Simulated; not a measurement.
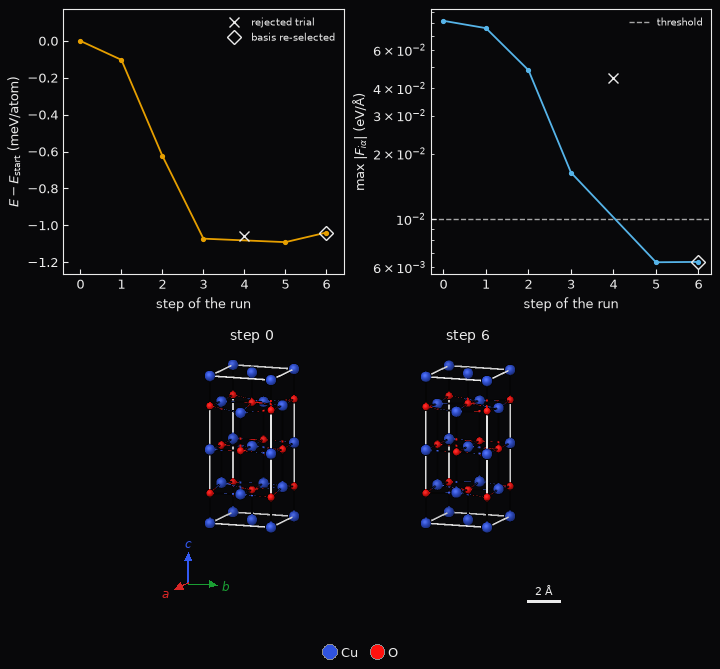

First and last geometry of a relaxation of a crystal of Cu$_{4}$O$_{3}$ (built on the database type), with the history of the run. Style: ball-and-stick. Shown: the cell of the calculation, slightly off an axis.

Case: structure listed in a database for this formula (P4/nmm, No. 129).

Level of theory: DFT r2SCAN, scalar-relativistic, plane waves, PAW. (plane-wave cutoff 500 eV; k-point mesh 10 × 10 × 4; occupations gaussian; smearing width 0.1 eV; collinear spin; cell and atoms relaxed; force threshold 0.01 eV/Å; at most 80 steps)

Question: Did the run converge, and what did it change?

Answer: It converged. The largest moves relative to the cell, 0.12 Å, are those of Cu atoms. Largest moves by element: Cu 0.12 Å, O 0.06 Å. Cell: a = b unchanged at 4.013 Å, c 9.195 → 9.142 Å (−0.6 %). Volume −0.5 %. Near-neighbour distances that change, for instance: Cu–O 2.728 → 2.536 Å, Cu–O 2.358 → 2.512 Å, Cu–O 2.029 → 2.015 Å. Bond angles that change, for instance: O–Cu–O 162.9° → 169.9°, Cu–O–Cu 162.9° → 169.9°, O–Cu–O 176.8° → 170.8°. The space group stays P4/nmm (No. 129). Over 4 accepted moves (6 points after the start) the energy falls by 1.0 meV per atom. Largest force component: 0.082 eV/Å at the start, 0.0064 eV/Å at the end. The pressure goes from −0.25 to 0.04 GPa. The line search rejected the trial step at point 4 of the run, counted from 0. The SCF was repeated once at an unchanged geometry on a basis and grid sized afresh for the cell, which shifted the energy by 0.1 meV per atom at most. The program noted that the starting moments weren't kept.

Time and hardware: a run of the r2SCAN cell relaxation behind this (14 atoms in its input) took 60 min on one thread of Arm Neoverse V2, with a peak memory of 2 GiB. Command: `dft run input.yaml --threads 1 --pin off --max-ram 3072MiB --backend cpu --events-out ev --progress --plain --runs-dir out`. The host was shared with other jobs. The program was a development build.
